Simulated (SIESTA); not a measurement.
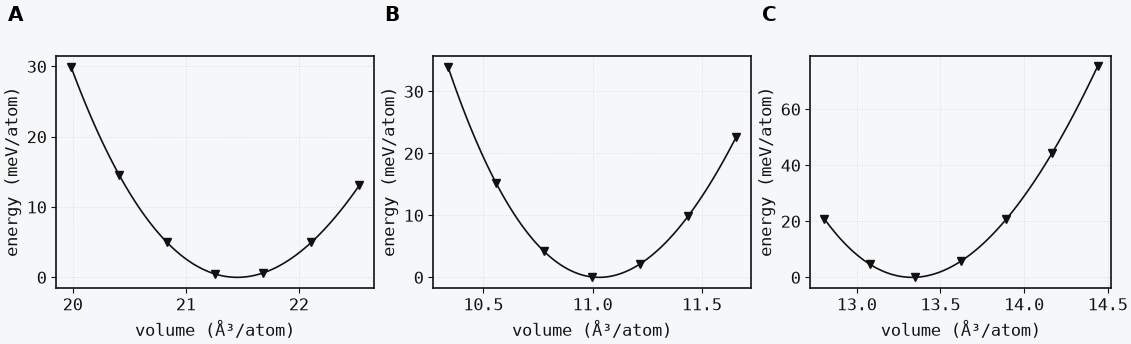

Each panel shows the energy against volume for one of these solids: Si, I4/mmm (No. 139); Ta₂N, P-3m1 (No. 164); TiO₂, C2/m (No. 12).

Method: DFT in numerical atomic orbitals with pseudopotentials, no spin polarisation; energies at scaled volumes of the given cell, shape and fractions fixed, counted from the fit's minimum, third-order Birch-Murnaghan fit (SIESTA 5.4.2). Level: PBEsol.

### Match the panels to the solids.

A is Si (energy from 0.47 meV/atom to 29.98 meV/atom, V0 21.45 Å³/atom, B0 84.1 GPa); B is TiO₂ (energy from 0.06 meV/atom to 33.99 meV/atom, V0 11.03 Å³/atom, B0 224 GPa); C is Ta₂N (energy from 0.05 meV/atom to 75.25 meV/atom, V0 13.33 Å³/atom, B0 301 GPa).

For Si, limits of the calculation: mulliken charges of long orbitals; the atomic fractions, and in a volume scan the shape, are frozen while scaling, which makes layered, chain and framework solids too stiff.

For Ta₂N, limits of the calculation: mulliken charges of long orbitals; short basis over semicore shells; the atomic fractions, and in a volume scan the shape, are frozen while scaling, which makes layered, chain and framework solids too stiff.

For TiO₂, limits of the calculation: mulliken charges of long orbitals; the atomic fractions, and in a volume scan the shape, are frozen while scaling, which makes layered, chain and framework solids too stiff.

Time and hardware: 3 timed runs behind this (PBEsol equation of state; inputs of 3 to 9 atoms) took 8.4 to 18 min of wall time each, on one thread of Arm Neoverse V1 or Intel Xeon 6975P-C (Granite Rapids). The hosts were shared with other jobs, which can slow a run.
